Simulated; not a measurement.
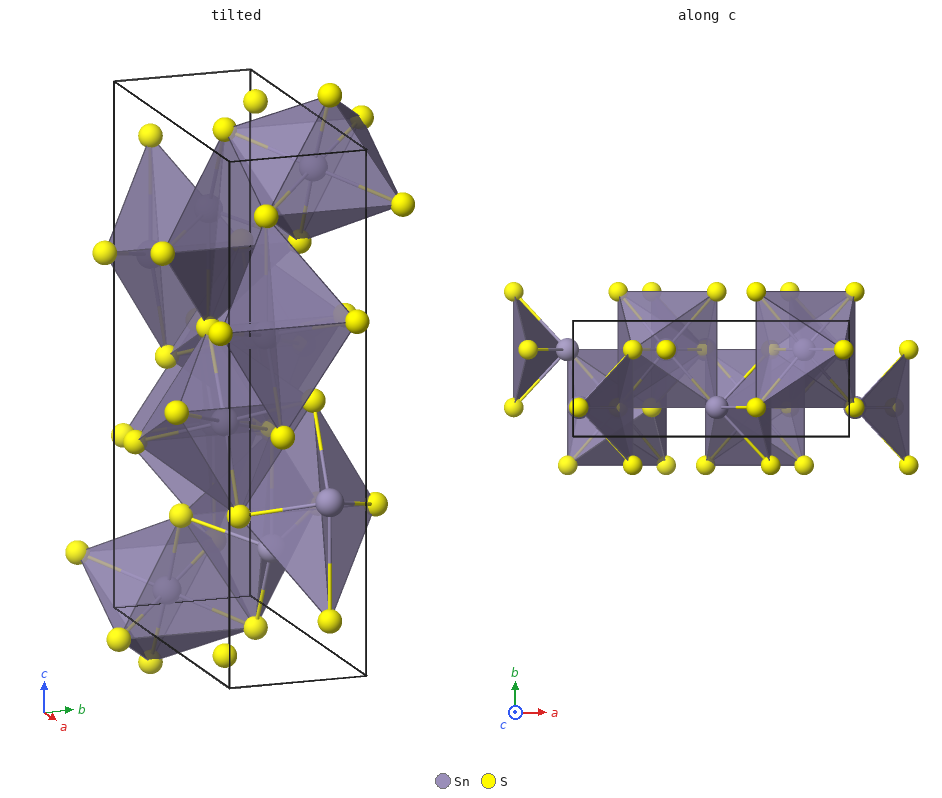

The figure gives a polyhedral picture of the atoms, viewed slightly off an axis and along the c axis. Lines trace the edges of the conventional unit cell. Some neighbours outside the box are added.

Sn2S3, space group Pnma (No. 62), a = 8.970 Å, b = 3.760 Å, c = 14.079 Å, α = 90.00°, β = 90.00°, γ = 90.00°. Origin of the cell: a structure listed in the Materials Project. Earlier steps of the study, as a rule a relaxation of our own, may have changed the cell and positions, so they can lie some per cent off the listed ones. An electronic-structure calculation with the program was run on it.

This one geometry was computed with an electronic-structure code (DFT, plane waves, PAW) at five levels of theory: PBE with spin-orbit coupling, r2SCAN, HSE06, PBE0 and PBE.

Question: Which level gives the highest pressure at this volume, and what does that say about its equilibrium volume?

Answer: Highest: PBE with spin-orbit coupling (2.6 GPa) and PBE (2.7 GPa), which points to the largest equilibrium volume. Lowest, with the smallest volume: HSE06 (0.2 GPa) and PBE0 (0.1 GPa). Levels within 0.5 GPa of each other can't be told apart.

Question: How does the band gap change with the level of theory?

Answer: PBE with spin-orbit coupling: a gap of 0.63 eV, indirect; PBE: a gap of 0.64 eV, indirect; r2SCAN: a gap of 0.83 eV, indirect; HSE06: a gap of 1.23 eV, indirect; PBE0: a gap of 1.88 eV, indirect.

Question: Collect the results in a table.

Answer:
| level | cutoff (eV) | k-mesh of the run's cell | gap (eV) | pressure (GPa) |
| --- | --- | --- | --- | --- |
| PBE with spin-orbit coupling | 420 | 4×8×2 | 0.63 | 2.6 |
| r2SCAN | 500 | 4×8×2 | 0.83 | 0.9 |
| HSE06 | 420 | 2×4×2 | 1.23 | 0.2 |
| PBE0 | 420 | 2×4×2 | 1.88 | 0.1 |
| PBE | 420 | 4×8×2 | 0.64 | 2.7 |

Gaps are taken on the k-mesh, the band path or extra points of each run.

Cost: 5 timed runs behind this (inputs of 20 atoms) needed 12 s to 3.1 min of wall time each (median 24 s), on one NVIDIA H100 GPU, with 2 threads of AMD EPYC 7R13 (Zen 3). Of these: r2SCAN single point, 12 s; PBE band structure, 24 s; PBE0 single point, 2.5 min; HSE06 single point, 3.1 min. This isn't a like-for-like benchmark. The hosts were shared, so the times are rough. The program was a development build.
